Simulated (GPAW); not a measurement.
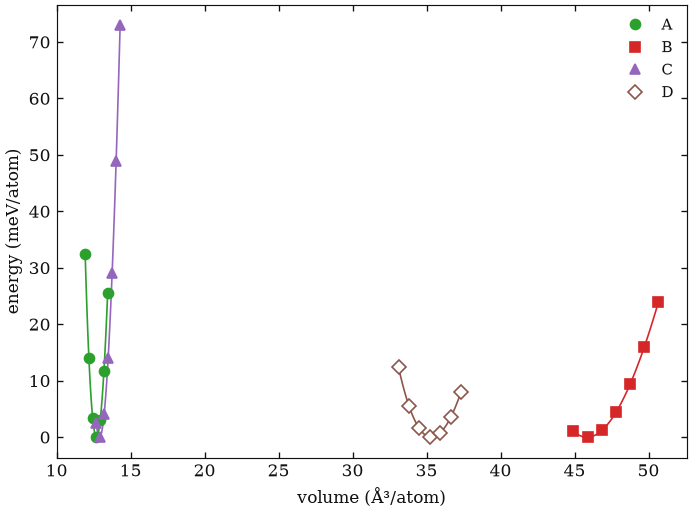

The picture above shows the energy against volume, with one curve for each compound, for CsPbCl₃, CsSnI₃, KTaO₃ and SrNbO₃ (all in space group Pm-3m (No. 221)). The labels are replaced by letters.

How it was computed, with GPAW 26.7.0: PAW DFT in plane waves, on a grid or in atomic orbitals, no spin polarisation; energies at scaled volumes of the given cell, shape and fractions fixed, counted from the fit's minimum, third-order Birch-Murnaghan fit. Level: PBEsol.

- occupations: Fermi–Dirac
- smearing width: 0.05 eV
- potentials: PAW data sets made by gpaw setup for the functional

Q: Which letter stands for which compound?

A: A: KTaO3; B: CsSnI3; C: SrNbO3; D: CsPbCl3.

Caveats: spin-orbit coupling left out, heavy elements (CsPbCl3).

Run times: 4 timed runs behind this (PBEsol equation of state; inputs of 5 atoms) needed 4.2 to 5.1 min of wall time each, on one thread of various Arm Neoverse and Intel Xeon processors. The hosts were shared, so the times are rough.
